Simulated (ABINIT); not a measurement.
# TePtSe (P3m1) in ABINIT: single point with PBEsol

Aim: the single point of TePtSe with PBEsol.

Everything below comes from runs of ABINIT 10.8.3 (patched build). Logs are shortened: lines on timing, memory, paths and dates and some standing lists are left out, and cuts for length are marked. The log counts tension as positive stress, the text compression.

### 1 The structure

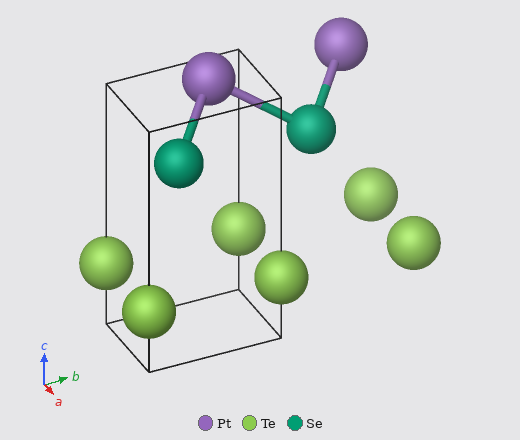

The structure, seen slightly off an axis (platinum purple, tellurium green, selenium teal).

The cell comes from a database or a generator and needn't be the stable form of this composition.

### 2 Single point, PBEsol

run.abi

```
pp_dirpath "./"
pseudos "Pt.upf, Te.upf, Se.upf"

acell 3.9076674072 3.9076674072 5.34241448 Angstrom
rprim
     1.0000000000     0.0000000000     0.0000000000
    -0.5000000000     0.8660254038     0.0000000000
     0.0000000000     0.0000000000     1.0000000000
ntypat 3
znucl 78 52 34
natom 3
typat 1 2 3
xred
     0.3333333333     0.6666666667     0.9924856600
     0.0000000000     0.0000000000     0.2526146700
     0.6666666667     0.3333333333     0.7548986700

ecut 39.0

kptopt 1
ngkpt 6 6 4
nshiftk 1
shiftk 0.0 0.0 0.0

ixc -116133

nband 30
occopt 3
tsmear 0.05 eV

nstep 100
tolvrs 1.0e-10

iomode 3
prtwf 0
prtden 0
prteig 0
prtebands 0
prtvol 2
```

Potentials or basis: PseudoDojo NC SR PBEsol v0.4.1 standard.

Launch:

```bash
> mpirun --bind-to none -np 4 abinit run.abi > log 2>&1
```

run.abo:

```text
.Version 10.8.3 of ABINIT
 Symmetries : space group P3 m 1 (#156); Bravais hP (primitive hexag.)
================================================================================
 Values of the parameters that define the memory need of the present run
     intxc =       0    ionmov =       0      iscf =       7    lmnmax =       8
     lnmax =       8     mgfft =      60  mpssoang =       4    mqgrid =    3001
     natom =       3  nloc_mem =       1    nspden =       1   nspinor =       1
    nsppol =       1      nsym =       6    n1xccc =    2501    ntypat =       3
    occopt =       3   xclevel =       2
       mpw =        5569          nfft =      121500          nkpt =          24
================================================================================
================================================================================

--------------------------------------------------------------------------------
------------- Echo of variables that govern the present computation ------------
--------------------------------------------------------------------------------
 -outvars: echo values of preprocessed input variables --------
            acell      7.3844211907E+00  7.3844211907E+00  1.0095700218E+01 Bohr
              amu      1.95080000E+02  1.27600000E+02  7.89600000E+01
             ecut      3.90000000E+01 Hartree
              ixc     -116133
         kptrlatt        6    0    0      0    6    0      0    0    4
          kptrlen      4.03828009E+01
            natom           3
            nband          30
            ngfft          45      45      60
             nkpt          24
            nstep         100
             nsym           6
           ntypat           3
           occopt           3
           prtden           0
        prtebands           0
           prteig           0
           prtvol           2
            prtwf           0
            rprim      1.0000000000E+00  0.0000000000E+00  0.0000000000E+00
                      -5.0000000000E-01  8.6602540380E-01  0.0000000000E+00
                       0.0000000000E+00  0.0000000000E+00  1.0000000000E+00
          spgroup         156
           tolvrs      1.00000000E-10
           tsmear      1.83746611E-03 Hartree
            typat      1  2  3
           xangst     -1.9538363500E-10  2.2560928296E+00  5.3022697612E+00
                      -1.9538338653E-10  1.1280465081E-10  1.3495722709E+00
                       1.9538337034E+00  1.1280464149E+00  4.0329815855E+00
            xcart     -3.6922155964E-10  4.2633975626E+00  1.0019837694E+01
                      -3.6922109009E-10  2.1316989576E-10  2.5503219791E+00
                       3.6922105950E+00  2.1316987814E+00  7.6212306675E+00
             xred      3.3333333330E-01  6.6666666670E-01  9.9248566000E-01
                      -3.3333336091E-11  3.3333336091E-11  2.5261467000E-01
                       6.6666666663E-01  3.3333333337E-01  7.5489867000E-01
            znucl       78.00000   52.00000   34.00000

================================================================================

 chkinp: Checking input parameters for consistency.

================================================================================
== DATASET  1 ==================================================================

--- !DatasetInfo
iteration_state: {dtset: 1, }
dimensions: {natom: 3, nkpt: 24, mband: 30, nsppol: 1, nspinor: 1, nspden: 1, mpw: 5569, }
cutoff_energies: {ecut:  39.0, pawecutdg:  -1.0, }
electrons: {nelect:   5.00000000E+01, charge:   0.00000000E+00, occopt:   3.00000000E+00, tsmear:   1.83746611E-03, }
meta: {optdriver: 0, ionmov: 0, optcell: 0, iscf: 7, paral_kgb: 0, }
...

 Real(R)+Recip(G) space primitive vectors, cartesian coordinates (Bohr,Bohr^-1):
 R(1)=  7.3844212  0.0000000  0.0000000  G(1)=  0.1354202  0.0781849  0.0000000
 R(2)= -3.6922106  6.3950963  0.0000000  G(2)=  0.0000000  0.1563698  0.0000000
 R(3)=  0.0000000  0.0000000 10.0957002  G(3)=  0.0000000  0.0000000  0.0990521
 Unit cell volume ucvol=  4.7676020E+02 bohr^3
 Angles (23,13,12)=  9.00000000E+01  9.00000000E+01  1.20000000E+02 degrees

 getcut: wavevector=  0.0000  0.0000  0.0000  ngfft=  45  45  60
         ecut(hartree)=     39.000   => boxcut(ratio)=   2.11406
[... 201 lines left out ...]
  1.38E-17 2.75E-18 1.91E-18 1.87E-17 2.30E-17 2.92E-17 4.24E-17 8.53E-17
  1.50E-16 1.98E-16 2.07E-16 2.01E-16 2.53E-16 3.16E-16 2.46E-16 1.61E-16
  1.87E-16 2.41E-16 2.62E-16 3.20E-16 1.49E-14 3.22E-07
   0.3333  0.3333  0.5000    1  6.47459E-05 kpt; spin; max resid(k); each band:
  1.19E-15 4.76E-16 4.75E-16 1.71E-15 3.69E-19 4.77E-19 1.05E-17 9.31E-18
  1.45E-17 1.83E-18 1.23E-18 1.85E-17 2.02E-17 3.14E-17 4.47E-17 9.61E-17
  1.60E-16 1.02E-16 2.16E-16 1.68E-16 1.53E-16 1.61E-16 5.02E-16 2.38E-16
  1.73E-16 2.09E-16 2.47E-16 2.00E-12 6.78E-11 6.47E-05
 reduced coordinates (array xred) for    3 atoms
       0.333333333300      0.666666666700      0.992485660000
      -0.000000000033      0.000000000033      0.252614670000
       0.666666666633      0.333333333367      0.754898670000
 rms dE/dt=  1.3349E-02; max dE/dt=  3.2659E-02; dE/dt below (all hartree)
    1       0.000000000000     -0.000000000000      0.032659031487
    2       0.000000000000      0.000000000000     -0.017727243191
    3       0.000000000000      0.000000000000     -0.014925841719

 cartesian coordinates (angstrom) at end:
    1     -0.00000000019538     2.25609282960379     5.30226976117636
    2     -0.00000000019538     0.00000000011280     1.34957227086842
    3      1.95383370340462     1.12804641485830     4.03298158554074

 cartesian forces (hartree/bohr) at end:
    1     -0.00000000000000     0.00000000000000    -0.00323474831750
    2      0.00000000000000    -0.00000000000000     0.00175611646547
    3      0.00000000000000    -0.00000000000000     0.00147863185203
 frms,max,avg= 1.3221991E-03 3.2347483E-03   0.000E+00  0.000E+00 -1.963E-07 h/b

 cartesian forces (eV/Angstrom) at end:
    1     -0.00000000000000     0.00000000000000    -0.16633744636436
    2      0.00000000000000    -0.00000000000000     0.09030313944485
    3      0.00000000000000    -0.00000000000000     0.07603430691951
 frms,max,avg= 6.7990211E-02 1.6633745E-01   0.000E+00  0.000E+00 -1.010E-05 e/A
 length scales=  7.384421190744  7.384421190744 10.095700218284 bohr
              =  3.907667407200  3.907667407200  5.342414480000 angstroms
 Fermi (or HOMO) energy (hartree) =   0.27719   Average Vxc (hartree)=  -0.41417
 Eigenvalues (hartree) for nkpt=  24  k points:
 kpt#   1, nband= 30, wtk=  0.00694, kpt=  0.0000  0.0000  0.0000 (reduced coord)
  -3.37530   -1.68944   -1.68944   -1.68707   -1.50112   -1.50112   -1.50103   -1.50103
  -1.50101   -1.10288   -1.10288   -1.10209   -1.10209   -1.10182   -0.26158   -0.15460
   0.03261    0.06271    0.06271    0.13959    0.13959    0.18239    0.24910    0.24910
   0.30260    0.32926    0.32926    0.38573    0.43462    0.51765
      occupation numbers for kpt#   1
   2.00000    2.00000    2.00000    2.00000    2.00000    2.00000    2.00000    2.00000
   2.00000    2.00000    2.00000    2.00000    2.00000    2.00000    2.00000    2.00000
   2.00000    2.00000    2.00000    2.00000    2.00000    2.00000    2.00000    2.00000
   0.00000    0.00000    0.00000    0.00000    0.00000    0.00000
 kpt#   2, nband= 30, wtk=  0.04167, kpt=  0.1667  0.0000  0.0000 (reduced coord)
  -3.37530   -1.68949   -1.68946   -1.68706   -1.50112   -1.50112   -1.50104   -1.50103
  -1.50101   -1.10287   -1.10283   -1.10210   -1.10208   -1.10179   -0.25214   -0.15695
   0.04479    0.06864    0.06879    0.12499    0.13443    0.16700    0.21392    0.23358
   0.26652    0.32467    0.33483    0.43207    0.46779    0.51919
      occupation numbers for kpt#   2
   2.00000    2.00000    2.00000    2.00000    2.00000    2.00000    2.00000    2.00000
[... 208 lines left out ...]
      occupation numbers for kpt#  23
   2.00000    2.00000    2.00000    2.00000    2.00000    2.00000    2.00000    2.00000
   2.00000    2.00000    2.00000    2.00000    2.00000    2.00000    2.00000    2.00000
   2.00000    2.00000    2.00000    2.00000    2.00000    2.00000    2.00000    2.00000
   2.00000    0.00000    0.00000    0.00000    0.00000    0.00000
 kpt#  24, nband= 30, wtk=  0.01389, kpt=  0.3333  0.3333  0.5000 (reduced coord)
  -3.37530   -1.68957   -1.68957   -1.68706   -1.50112   -1.50111   -1.50104   -1.50103
  -1.50101   -1.10278   -1.10276   -1.10212   -1.10209   -1.10170   -0.21234   -0.15378
   0.05408    0.05670    0.06314    0.12275    0.12597    0.13215    0.15214    0.18450
   0.18803    0.33492    0.35824    0.48038    0.50248    0.53838
      occupation numbers for kpt#  24
   2.00000    2.00000    2.00000    2.00000    2.00000    2.00000    2.00000    2.00000
   2.00000    2.00000    2.00000    2.00000    2.00000    2.00000    2.00000    2.00000
   2.00000    2.00000    2.00000    2.00000    2.00000    2.00000    2.00000    2.00000
   2.00000    0.00000    0.00000    0.00000    0.00000    0.00000
 Total charge density [el/Bohr^3]
)     Maximum=    2.4462E+00  at reduced coord.    0.7111    0.4222    0.7167
)Next maximum=    2.4462E+00  at reduced coord.    0.5778    0.2889    0.7167
)     Minimum=    1.2748E-04  at reduced coord.    0.0000    0.0000    0.2500
)Next minimum=    1.1403E-03  at reduced coord.    0.6667    0.3333    0.7500
   Integrated=    5.0000E+01

--- !EnergyTerms
iteration_state     : {dtset: 1, }
comment             : Components of total free energy in Hartree
kinetic             :  1.72602615782373E+02
hartree             :  9.39693876767816E+01
xc                  : -7.19941096126047E+01
Ewald energy        : -2.07825208904240E+02
psp_core            :  9.70563863910931E+00
local_psp           : -2.78502559585947E+02
non_local_psp       : -7.43415574085506E+01
internal            : -3.56385793413078E+02
'-kT*entropy'       : -2.50644676154534E-04
total_energy        : -3.56386044057754E+02
total_energy_eV     : -9.69775829753276E+03
band_energy         : -4.12707738647906E+01
...

 Cartesian components of stress tensor (hartree/bohr^3)
  sigma(1 1)=  7.23772393E-05  sigma(3 2)=  0.00000000E+00
  sigma(2 2)=  7.23772386E-05  sigma(3 1)=  0.00000000E+00
  sigma(3 3)=  1.11080636E-04  sigma(2 1)=  0.00000000E+00

-Cartesian components of stress tensor (GPa)         [Pressure= -2.5090E+00 GPa]
- sigma(1 1)=  2.12941190E+00  sigma(3 2)=  0.00000000E+00
- sigma(2 2)=  2.12941188E+00  sigma(3 1)=  0.00000000E+00
- sigma(3 3)=  3.26810514E+00  sigma(2 1)=  0.00000000E+00

== END DATASET(S) ==============================================================
================================================================================

 -outvars: echo values of variables after computation  --------
            acell      7.3844211907E+00  7.3844211907E+00  1.0095700218E+01 Bohr
           etotal     -3.5638604406E+02
            fcart     -9.7236967885E-29  1.6841936875E-28 -3.2347483175E-03
                       4.8618483943E-29 -8.4209684374E-29  1.7561164655E-03
                       4.8618483943E-29 -8.4209684374E-29  1.4786318520E-03
            rprim      1.0000000000E+00  0.0000000000E+00  0.0000000000E+00
                      -5.0000000000E-01  8.6602540380E-01  0.0000000000E+00
                       0.0000000000E+00  0.0000000000E+00  1.0000000000E+00
           strten      7.2377239286E-05  7.2377238552E-05  1.1108063590E-04
                       0.0000000000E+00  0.0000000000E+00  0.0000000000E+00
           xangst     -1.9538363500E-10  2.2560928296E+00  5.3022697612E+00
                      -1.9538338653E-10  1.1280465081E-10  1.3495722709E+00
                       1.9538337034E+00  1.1280464149E+00  4.0329815855E+00
             xred      3.3333333330E-01  6.6666666670E-01  9.9248566000E-01
                      -3.3333336091E-11  3.3333336091E-11  2.5261467000E-01
                       6.6666666663E-01  3.3333333337E-01  7.5489867000E-01
 Calculation completed.
```

Wall time 29 s (4 MPI ranks of AMD EPYC 9R45 (Zen 5), shared host); peak memory 0.4 GiB.

What came out:

```yaml
Free_energy: -9697.7583 eV
Pressure: -2.5 GPa
Largest_force: 0.166 eV/Å
Band_gap_on_the_k_mesh: none (metal or under the smearing width)
Valence_electrons_inside_the_program's_atomic_spheres: Pt 14.48; Te 11.91; Se 13.17
```

Forces in eV/Å, atoms in the order of the input:
```
Pt   0.000  0.000 -0.166
Te   0.000  0.000  0.090
Se   0.000  0.000  0.076
```

Spin-orbit coupling is left out, which matters for the levels of Pt, Te.
